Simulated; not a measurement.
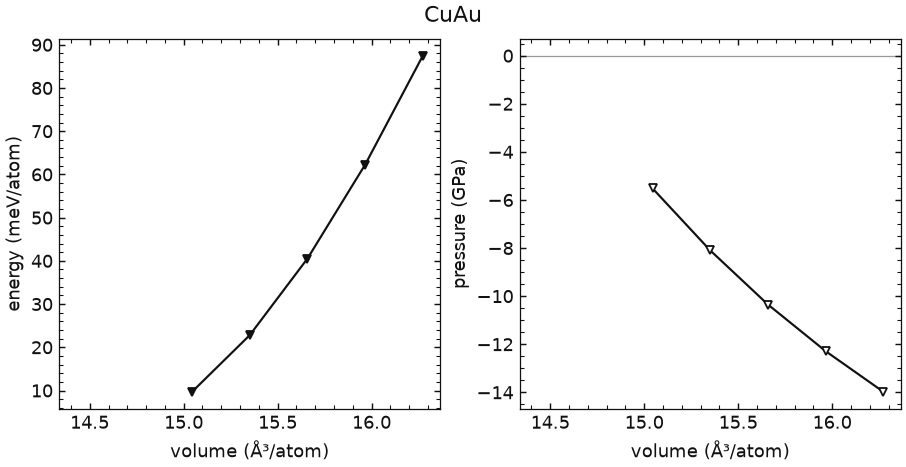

Plotted: energy and pressure against volume for CuAu, space group R-3m (No. 166).

Starting cell:
```yaml
crystal:
  lattice:
    - [1.44306, 0.83315, 4.25617]
    - [-1.44306, 0.83315, 4.25617]
    - [0.00000, -1.66630, 4.25617]
  atoms:
    - { symbol: Au, position: [0.00000, 0.00000, 0.00000] }
    - { symbol: Cu, position: [0.50000, 0.50000, 0.50000] }
```

How it was computed, with an electronic-structure code: plane-wave DFT, no spin polarisation; energies at scaled volumes of the given cell, shape and fractions fixed, counted from the fit's minimum, third-order Birch-Murnaghan fit. Level: PBEsol.

```csv
setting,value
k mesh,11×11×11
occupations,Fermi–Dirac
smearing width,0.05 eV
potentials,built-in PAW
wave cutoff,420 eV
density cutoff,1680 eV
```

The points at volume 14.43 Å³/atom and 14.74 Å³/atom are left out of the plot. What values does the calculation give there?

| volume (Å³/atom) | energy (meV/atom) | pressure (GPa) |
| --- | --- | --- |
| 14.43 | 0.19 | 0.85 |
| 14.74 | 1.90 | −2.55 |

Note: spin-orbit coupling left out, heavy elements; the atomic fractions, and in a volume scan the shape, are frozen while scaling, which makes layered, chain and framework solids too stiff.

Time and hardware: a run of the PBEsol equation of state behind this (2 atoms in its input) took 34 s (wall time) on one thread of Intel Xeon at 2.3 GHz. The host was shared, so the time is rough. The program was a development build.
